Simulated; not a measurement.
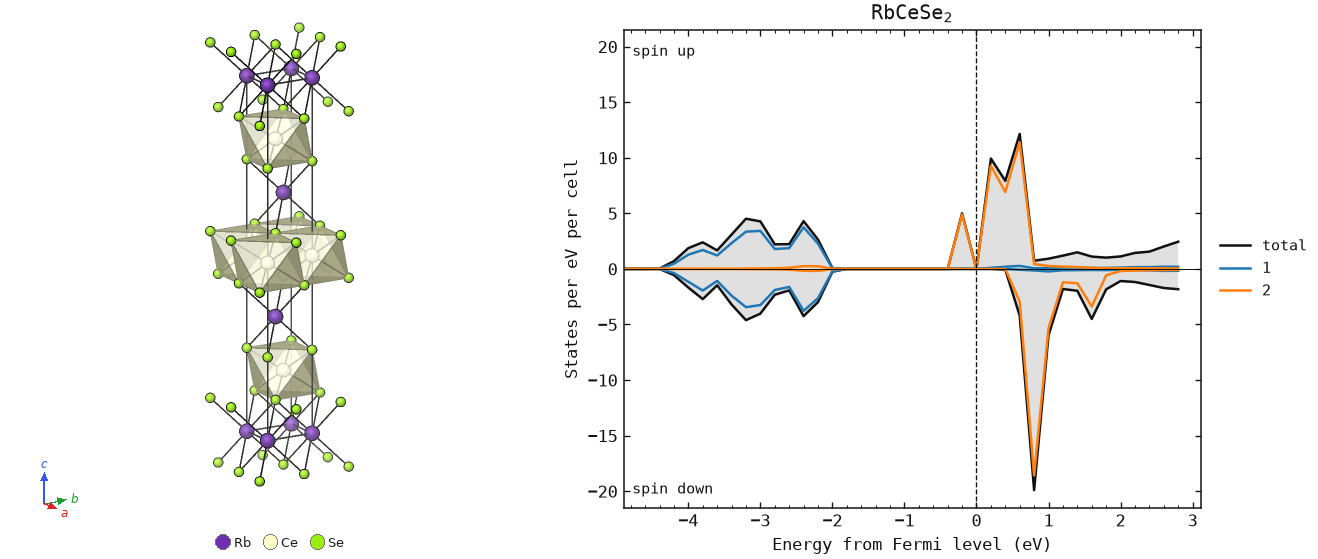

Density of states, beside the structure. Energies are counted from the Fermi level. The partial curves are projected on atomic shells. Spin-down states are drawn negative.

Structure: RbCeSe$_{2}$, space group R-3m, 4 atoms in the cell.

Level of theory: DFT, PBE, all-electron LAPW, scalar-relativistic, spin-polarised, 10×10×10 k mesh, Fermi-Dirac smearing of 0.05 eV.

Question: The numbered curves are projections. Which is which? The candidates: Ce 4f, Se 4p.

Answer: 1 is Se 4p; 2 is Ce 4f.

Question: Is there a gap at the Fermi level, and how wide?

Answer: There is a gap; over the k points computed it is 0.26 eV.

The run may have settled in a state above the lowest, so this need not be the ground state.

Time and hardware: the run behind this (4 atoms in its input) needed 7.8 min on one thread (processor not recorded). The program was a development build.
